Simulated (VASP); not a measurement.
This input was run:

POSCAR:
```
AgBr
1.0
    0.0000000000      2.8632770000      2.8632770000
    2.8632770000      0.0000000000      2.8632770000
    2.8632770000      2.8632770000      0.0000000000
Br Ag
1 1
Direct
    0.5000000000      0.5000000000      0.5000000000
    0.0000000000      0.0000000000      0.0000000000
```

INCAR.step1:
```
SYSTEM = AgBr
ALGO     = Normal         ! electronic algorithm
EDIFF    = 1E-6           ! SCF threshold, eV
ENCUT    = 520            ! plane-wave cutoff, eV
GGA      = PE             ! functional
ISIF     = 2              ! what is computed and relaxed
ISMEAR   = -1             ! smearing method
LASPH    = .True.         ! aspherical terms in the spheres
LCHARG   = .True.         ! write CHGCAR
LMAXMIX  = 4              ! l up to which the mixer works
LREAL    = .False.        ! projectors in reciprocal space
LWAVE    = .False.        ! write WAVECAR
NBANDS   = 16             ! bands
NELM     = 80             ! most SCF steps
PREC     = Accurate       ! precision mode
SIGMA    = 0.1            ! smearing width, eV
```

KPOINTS.step1:
```
k-points
0
Gamma
  10 10 10
  0 0 0
```

INCAR.step2:
```
SYSTEM = AgBr
ALGO     = Normal         ! electronic algorithm
EDIFF    = 1E-6           ! SCF threshold, eV
ENCUT    = 520            ! plane-wave cutoff, eV
GGA      = PE             ! functional
ICHARG   = 11             ! starting density
ISIF     = 2              ! what is computed and relaxed
ISMEAR   = -5             ! smearing method
LASPH    = .True.         ! aspherical terms in the spheres
LCHARG   = .False.        ! write CHGCAR
LMAXMIX  = 4              ! l up to which the mixer works
LORBIT   = 10             ! projections on sites
LREAL    = .False.        ! projectors in reciprocal space
LWAVE    = .False.        ! write WAVECAR
NEDOS    = 1001           ! points of the DOS
NELM     = 80             ! most SCF steps
PREC     = Accurate       ! precision mode
SIGMA    = 0.1            ! smearing width, eV
```

KPOINTS.step2:
```
k-points
0
Gamma
  15 15 15
  0 0 0
```

System: rocksalt AgBr, space group Fm-3m (No. 225), 2 atoms in the primitive cell.

VASP 6.6.1; PBE, VASP PAW PBE potentials, release 64 (Br, Ag), no spin polarisation, no spin-orbit coupling, 10×10×10 k mesh in the self-consistent step, 520 eV cutoff, Fermi-Dirac smearing of 0.1 eV.

What will the density of states look like?

There is a gap; over the k points computed it is 0.69 eV. By projected weight, the top eV of the valence band is Ag (57 %) and Br (43 %).

The density of states was taken on a 15×15×15 mesh with the tetrahedron method. Spin-orbit coupling is left out, which matters for Br. LDA, GGA and most meta-GGA functionals understate gaps. The cell was derived from a database entry in an earlier step, so it needn't be the measured one.

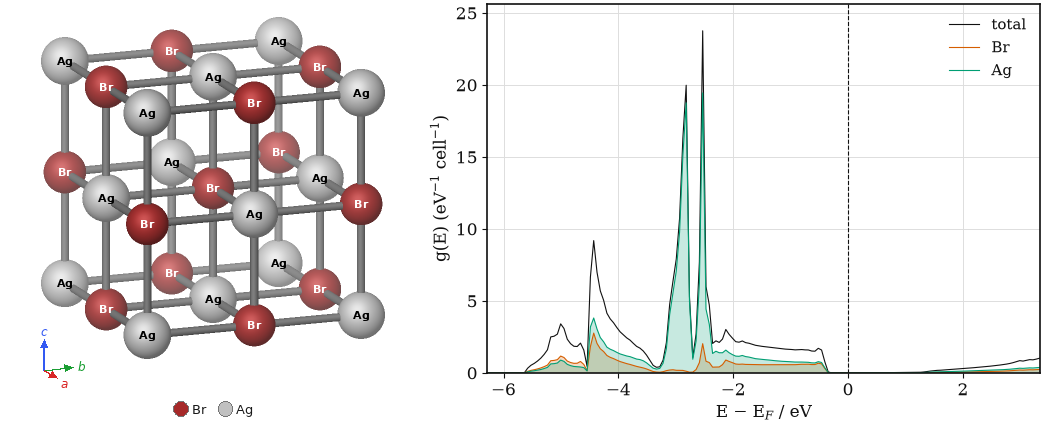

Density of states, beside the structure. Energies are counted from the Fermi level. The partial curves are projected inside the PAW spheres; the rest of the total lies in parts that aren't drawn and between the spheres.

Time and hardware: the VASP run behind this (2 atoms in its input) took 34 s on one MPI rank of AMD EPYC 9R45 (Zen 5). The command was `mpirun -np 1 vasp_std > vasp.out`. The host was shared with other jobs, which can slow a run.
